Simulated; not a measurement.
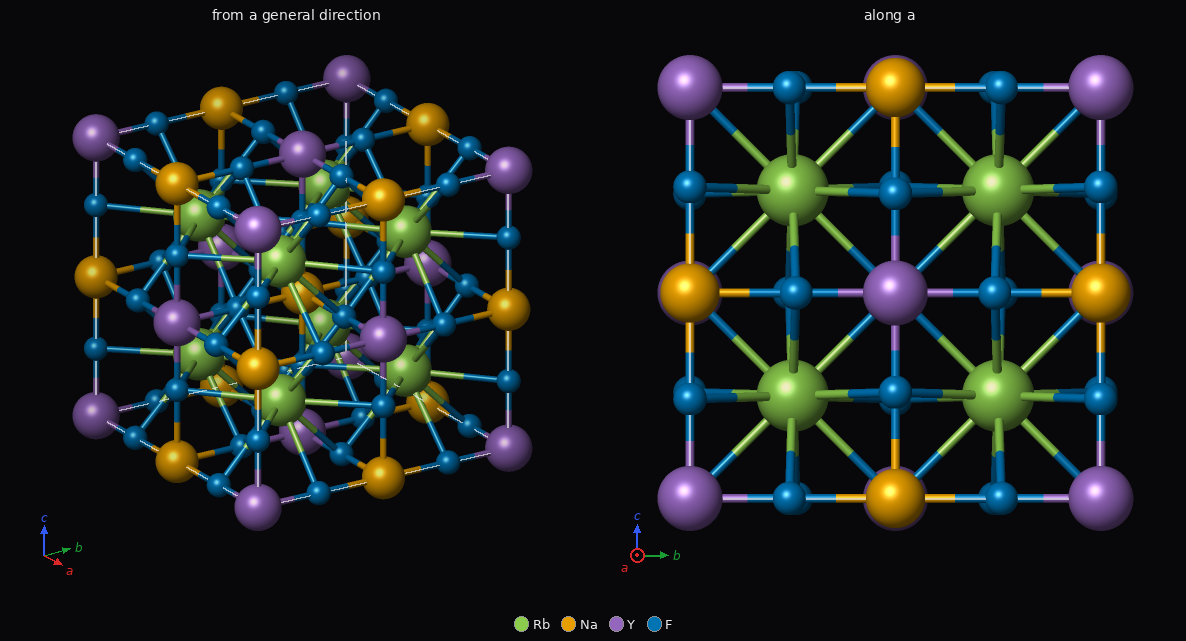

The structure above is drawn in ball-and-stick style and viewed from a general direction and along the a axis. Atoms at the boundary of the conventional unit cell (the box) are drawn once for each face, edge or corner they touch.

Size of the cell: a = 9.005 Å, b = 9.005 Å, c = 9.005 Å, α = 90.00°, β = 90.00°, γ = 90.00°.

The composition is Rb2NaYF6.

Question: What kind of lattice is this?

Answer: Face-centred cubic.

Question: What is the Hermann-Mauguin symbol of the space group?

Answer: Fm-3m (No. 225), with Rb on 8c, Na on 4b, Y on 4a and F on 24e.

Question: Identify the structure type.

Answer: Double perovskite (elpasolite, K₂NaAlF₆ type).

Question: What is F bonded to?

Answer: Each F has four Rb, one Na and one Y in a distorted octahedral arrangement (about 3.2 Å to Rb, 2.3 Å to Na, 2.2 Å to Y).

Question: How do the bonded atoms link up through the crystal?

Answer: With all bonds counted the structure is a three-dimensional framework. Leaving out the bonds to Na and Rb, what remains is separate YF6 groups.

The initial geometry was a structure as deposited in the Crystallography Open Database. Earlier steps of the study may have refined or changed the cell and positions. It was run through an electronic-structure code as a DFT input.

The PBE phonon run behind this took 94 s of wall time on 2 threads of Arm Neoverse V1, with a peak memory of 0.77 GiB. Launch command: `dft run input.yaml --threads 2 --pin off --max-ram 5120MiB --backend cpu --events-out ev --progress --plain --runs-dir out`. The host was shared with other jobs. The program was a development build.
